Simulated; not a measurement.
Structure data:

```xyz
2
Lattice="2.7310 0.0000 0.0000 0.0000 2.7310 0.0000 0.0000 0.0000 3.1870" Properties=species:S:1:pos:R:3 pbc="T T T"
Zn    1.3655    1.3655    1.5935
Ni    0.0000    0.0000    0.0000
```

What crystal do these data define?

Answer. The solid is ZnNi. The atoms follow space group P4/mmm (No. 123); the Bravais lattice is primitive tetragonal. Atoms per cell: 2 (1 Zn, 1 Ni). The neighbours of Zn are eight Ni and four Zn (2.50 Å to Ni, 2.73 Å to Zn). Ni bonds to eight Zn and four Ni (2.50 Å to Zn, 2.73 Å to Ni). The bonds build a three-dimensional framework.

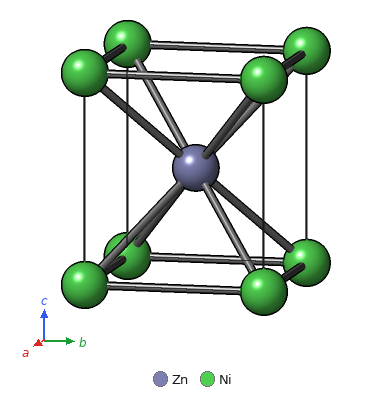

Structure drawing (ball-and-stick), viewed slightly off an axis. The edges of the conventional unit cell are marked.

The structure was taken from a structure as deposited in the Crystallography Open Database. The cell was then strained or its atoms displaced on purpose. It was run through an electronic-structure code as a DFT input.

Time and hardware: the run behind this (2 atoms in its input) took 2.8 min on one thread of Arm Neoverse V1. The host was shared, so the time is rough. The program was a development build.
